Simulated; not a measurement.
# InP (P6_3mc): notebook, part 2 of 2

### Step 5. Band structure, r2SCAN

input.yaml reads:

```yaml
crystal:
  lattice:
    - [4.1681106533, 0.0, 0.0]
    - [-2.0840553266, 3.6096897115, 0.0]
    - [0.0, 0.0, 6.83999007]
  atoms:
    - { symbol: In, position: [0.3333333333, 0.6666666667, 0.00019625] }
    - { symbol: In, position: [0.6666666667, 0.3333333333, 0.50019625] }
    - { symbol: P, position: [0.3333333333, 0.6666666667, 0.37480475] }
    - { symbol: P, position: [0.6666666667, 0.3333333333, 0.87480475] }
hamiltonian:
  xc: r2scan
  pseudopotentials: { kind: paw }
kpoints:
  mp_grid: { grid: [7, 7, 4] }
  band_path:
    path:
      - [[0.0, 0.0, 0.0], [0.5, 0.0, 0.0], [0.3333333333, 0.3333333333, 0.0], [0.0, 0.0, 0.0], [0.0, 0.0, 0.5], [0.5, 0.0, 0.5], [0.3333333333, 0.3333333333, 0.5], [0.0, 0.0, 0.5]]
      - [[0.5, 0.0, 0.5], [0.5, 0.0, 0.0]]
      - [[0.3333333333, 0.3333333333, 0.0], [0.3333333333, 0.3333333333, 0.5]]
    npoints: 14
scf:
  occupations: { method: fermi_dirac, width: 0.05 }
  n_extra_bands: 10
output:
  forces: true
  stress: true
  eigenvalues: true
  fatbands: false
```

Potentials or basis: built-in PAW.

On the command line:

```sh
> dft run input.yaml --threads 2 --pin off --max-ram 5632MiB --backend cpu --events-out ev --progress --plain --runs-dir out
```

Log:

```text
Warning: RAYON_NUM_THREADS=2 ignored (pool sized by the plan → 2); use --threads N
scf.n_extra_bands = 10 over 18 filled bands (N_el = 36.0): the run solves 28 bands
Engine: dft, x86_64-unknown-linux-gnu
Pseudopotentials: kind: paw
Pseudopotential: In, paw, valence charge 13, recommended cutoff 500 eV (meta_gga), In.paw
Pseudopotential: P, paw, valence charge 5, recommended cutoff 500 eV (meta_gga), P.paw
Functional definition: r2SCAN
  parameter k0 = 0.174
  parameter k1 = 0.065
  parameter a1 = 4.9479
  exchange = r2scan_x(k0 = k0, k1 = k1, a1 = a1)
  correlation = r2scan_c
Crystal: 4 atoms, lattice volume = 102.912 Å³
Basis set: ecut = 500 eV, 2623 PW (Γ), exchange–correlation on 128×128×200 points (64 copies of the dense FFT grid, shifted against one another)
Bands: 28, of which v1, the nominal top of the filled ones, is band 18 counted from 1 (17 counted from 0)
Symmetry: 12 space group operations
Space group: P63mc (ITA 186), of the structure as read, at distance tolerance 4.7e-5 Å
k-points: 24 of 196 (time reversal used)
Non-local potential: In, projectors of the file, l = 0: 2, l = 1: 2, l = 2: 2, l = 3: 2
Non-local potential: P, projectors of the file, l = 0: 2, l = 1: 2, l = 2: 2
PAW form: soft (Blöchl's): semilocal exchange-correlation on the pseudo side does not see the compensation charge
PAW frozen core: In, regenerated for the run's functional (the file was generated under x = pbe(κ = 0.804, μ = 0.2195149727645171), c = pbe(β = 0.06672455060314922))
PAW frozen core: P, regenerated for the run's functional (the file was generated under x = pbe(κ = 0.804, μ = 0.2195149727645171), c = pbe(β = 0.06672455060314922))
PAW one-centre angular grid: In, 590 points (default); XC on 289 of its mesh's 2783 points in the sphere
PAW one-centre angular grid: P, 302 points (default); XC on 160 Gauss nodes
Initial density: superposition of atomic densities (neutral atoms: chi_scale 0, normalization atom), corrected by the library's trained network
Initial wavefunctions: pseudopotential atomic-orbital guess
Functional: x = r2scan, c = r2scan; τ floored in thin density (d = 2e-4 eV/Å³)
SCF iter   1: F=—  HF=-12743.442563 eV  |F-HF|=—  |Δ(HF+E_count)|=         —  Δρ=6.91e-3  dr2=3.68e-2  dr2_τ=2.09e-2  ethr=1.77e-3  ⟨swp⟩=6.8  Hψ=3775  notcnv=0  defer=24
preconditioner: auto → Resta (q_TF=auto, 2.290 Å⁻¹)  ε∞=2.8  [insulator: Δε(μ)=1.049 eV  Ē_g=16.258 eV  σ=0.050 eV  W_gap=1.00  n_scr=22 (ndim 8)  ℏωp=22.0 eV  f_vac=0.035  D(μ)=0.00/eV (n_scr^D=0)  ε∞_Penn≈2.8]
SCF iter   2: F=—  HF=-12743.454917 eV  |F-HF|=—  |Δ(HF+E_count)|=   1.24e-2  Δρ=2.33e-3  dr2=3.48e-3  dr2_τ=2.17e-4  ethr=1.02e-4  ⟨swp⟩=2.5  Hψ=1483  notcnv=0  defer=74
SCF iter   3: F=—  HF=-12743.455343 eV  |F-HF|=—  |Δ(HF+E_count)|=   4.26e-4  Δρ=9.74e-4  dr2=7.17e-4  dr2_τ=1.40e-5  ethr=9.66e-6  ⟨swp⟩=1.6  Hψ=653  notcnv=0  defer=74
SCF iter   4: F=—  HF=-12743.455499 eV  |F-HF|=—  |Δ(HF+E_count)|=   1.56e-4  Δρ=1.18e-4  dr2=1.58e-5  dr2_τ=4.95e-7  ethr=1.99e-6  ⟨swp⟩=2.2  Hψ=913  notcnv=0  defer=74
SCF iter   5: F=—  HF=-12743.455506 eV  |F-HF|=—  |Δ(HF+E_count)|=   6.64e-6  Δρ=2.27e-5  dr2=4.65e-7  dr2_τ=1.05e-8  ethr=4.40e-8  ⟨swp⟩=2.0  Hψ=1030  notcnv=0  defer=74
SCF iter   6: F=-12743.455506 eV  HF=-12743.455506 eV  |F-HF|=1.82e-8  |Δ(HF+E_count)|=   1.25e-7  Δρ=6.50e-6  dr2=5.03e-8  dr2_τ=3.04e-9  ethr=2.78e-10  ⟨swp⟩=11.2  Hψ=3776  notcnv=0
SCF 1 converged in 6 iterations: F = -12743.455506 eV  dr2 = 5.03e-8
NSCF: frozen V_eff on 129 k-points
SCF converged after 6 iterations
Free energy (F): -12743.455506 eV
Harris-Foulkes:  -12743.455506 eV  (|F-HF|=1.82e-8)
Internal energy: -12743.455506 eV  (E = F + TS)
E sigma→0 (E₀):  -12743.455506 eV
Entropy (-TS):   -0.000000 eV (-0.000 meV/atom)
Fermi energy:    7.160577 eV
--- Per-component energies (eV) ---
  E_band       = -131.500463
  E_kinetic    = 625.511113
  E_local      = -2830.909144  (includes V_loc(G=0)·N_el)
  E_nonlocal   = 803.087244
  E_hartree    = 1118.615849
  E_xc         = -517.547093
  E_vxc        = -341.823872  (∫ρ·V_xc dr)
  E_paw        = -9522.871941  (= ΣΔE_a)
  E_vpaw       = -644.993679  (= ΣTr[D̂ρ^β])
  E_aug_tail   = 0.000017  (compensation charges beyond the density's cutoff)
  E_vtau       = 20.406295  (kinetic-family band-sum trace: ∫τ·v_τ [+ j·A + Jᵃ·Aᵃ] dr)
  E_ewald      = -2421.090957
  E_core_change = 1.749407  (= ΣΔE_core)
  E_smearing   = -0.000000  (= −TS)
  E_closure    = -0.000000  (closes the sum)
  Σ components = -12743.455506   (vs F -12743.455506, Δ=0.00e0)
--- Forces (eV/Å), atoms counted from 1 ---
  atom   1  In    -0.00000000    -0.00000000     0.00180242
  atom   2  In     0.00000000     0.00000000     0.00180242
  atom   3  P      0.00000000    -0.00000000    -0.00180759
  atom   4  P      0.00000000     0.00000000    -0.00180759
  max |Σ_I F_I| component: 1.03e-5 eV/Å
--- Stress (GPa, compression-positive) ---
        0.075845       0.000000       0.000000
        0.000000       0.075845       0.000000
        0.000000       0.000000       0.100616
  P = ⅓ Tr σ = 0.0841 GPa (0.841 kbar)
--- Band table (eV; the first three rows and the last of 24) ---
  k-point 0: bands = ["-8.2476", "-8.1249", "-8.1181", "-8.1181", "-8.0946", "-8.0946", "-7.9841", "-7.9841", "-7.9516", "-7.9516", "-5.3117", "-3.5770", "0.7737", "5.5456", "5.5456", "6.4803", "6.5859", "6.5859", "7.6931", "8.1354", "10.8655", "10.8655", "11.1742", "12.4179", "12.4179", "14.7009", "14.7385", "14.7385"]
  k-point 1: bands = ["-8.2303", "-8.1437", "-8.1153", "-8.1153", "-8.0987", "-8.0987", "-7.9787", "-7.9787", "-7.9557", "-7.9557", "-5.1315", "-3.9554", "1.4755", "5.0007", "5.6753", "5.6753", "6.4048", "6.4048", "8.3012", "8.7249", "11.0240", "11.0240", "11.0579", "12.0769", "12.0769", "13.8330", "15.2443", "15.2443"]
  k-point 2: bands = ["-8.1877", "-8.1877", "-8.1077", "-8.1077", "-8.1077", "-8.1077", "-7.9666", "-7.9666", "-7.9666", "-7.9666", "-4.6273", "-4.6273", "3.0800", "3.0800", "6.0152", "6.0152", "6.0152", "6.0152", "8.7283", "8.7283", "11.4726", "11.4726", "11.4726", "11.4726", "12.1736", "12.1736", "15.9370", "15.9370"]
  k-point 23: bands = ["-8.2707", "-8.2707", "-8.0633", "-8.0633", "-8.0564", "-8.0564", "-7.9775", "-7.9775", "-7.9634", "-7.9634", "-3.1343", "-3.1343", "0.9363", "0.9363", "3.4830", "3.4830", "5.0571", "5.0571", "9.4620", "9.4620", "11.5806", "11.5806", "12.3857", "12.3857", "13.7788", "13.7788", "15.9025", "15.9025"]
```

Run time: 19 s. Hardware: 2 threads of Intel Xeon at 2.70GHz, shared host; peak memory 0.65 GiB.

What came out:

```yaml
Free_energy: -12743.4555 eV
Pressure: 0.1 GPa
Band_gap_on_the_k_mesh: 1.11 eV, direct
Band_gap_along_the_path: 1.11 eV, direct
```

Levels at the corners of the path, in eV from the valence-band top:
| point | band 14 | band 15 | band 16 | band 17 | band 18 | band 19 | band 20 | band 21 | band 22 | band 23 |
| --- | --- | --- | --- | --- | --- | --- | --- | --- | --- | --- |
| Γ | -1.04 | -1.04 | -0.11 | 0.00 | 0.00 | 1.11 | 1.55 | 4.28 | 4.28 | 4.59 |
| M | -4.94 | -3.52 | -2.36 | -1.96 | -1.02 | 2.11 | 2.88 | 3.92 | 5.10 | 6.01 |
| K | -5.30 | -3.94 | -2.57 | -2.57 | -2.34 | 2.83 | 4.63 | 4.63 | 6.64 | 6.66 |
| Γ | -1.04 | -1.04 | -0.11 | 0.00 | 0.00 | 1.11 | 1.55 | 4.28 | 4.28 | 4.59 |
| A | -3.51 | -0.57 | -0.57 | -0.57 | -0.57 | 2.14 | 2.14 | 4.89 | 4.89 | 4.89 |
| L | -5.76 | -1.83 | -1.83 | -1.78 | -1.78 | 2.05 | 2.05 | 3.62 | 3.62 | 7.00 |
| H | -5.73 | -3.28 | -3.28 | -1.48 | -1.48 | 2.87 | 2.87 | 4.95 | 4.95 | 5.99 |
| A | -3.51 | -0.57 | -0.57 | -0.57 | -0.57 | 2.14 | 2.14 | 4.89 | 4.89 | 4.89 |
| L | -5.76 | -1.83 | -1.83 | -1.78 | -1.78 | 2.05 | 2.05 | 3.62 | 3.62 | 7.00 |
| M | -4.94 | -3.52 | -2.36 | -1.96 | -1.02 | 2.11 | 2.88 | 3.92 | 5.10 | 6.01 |
| K | -5.30 | -3.94 | -2.57 | -2.57 | -2.34 | 2.83 | 4.63 | 4.63 | 6.64 | 6.66 |
| H | -5.73 | -3.28 | -3.28 | -1.48 | -1.48 | 2.87 | 2.87 | 4.95 | 4.95 | 5.99 |

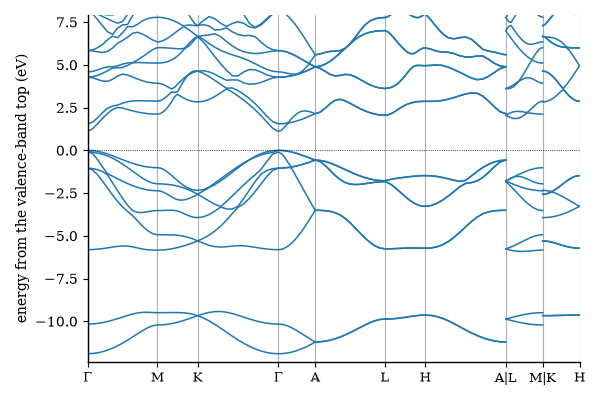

Bands along the path. Deeper bands lie below the picture.

Caveat: spin-orbit coupling is left out, which moves the levels of the heavy elements. r2SCAN opens gaps a little over a GGA but as a rule still falls short of measured ones.

### Step 6. The runs side by side

```csv
level,spin,k mesh,cutoff (eV),gap on the mesh (eV),pressure (GPa),largest force (eV/Å)
PBE,"SOC, no magnetisation",5 × 5 × 3,420,0.63,1.7,0.01
LDA,off,7 × 7 × 4,420,0.42,-2.6,-
r2SCAN,"SOC, no magnetisation",5 × 5 × 3,500,1.08,0.0,0.01
r2SCAN,off,7 × 7 × 4,500,1.11,0.1,-
```

Alike in all rows: task band structure; potentials or basis built-in PAW; cell as given; smearing fermi-dirac 0.05 eV.

The pressure there spans -2.6 GPa (LDA) to 1.7 GPa (PBE); a positive pressure means that this level wants a larger cell, a negative one a smaller.

Caveats: spin-orbit coupling is left out, which moves the levels of the heavy elements (some runs).

Total energies depend on the potentials used, so only differences within one code and one set of settings carry meaning.
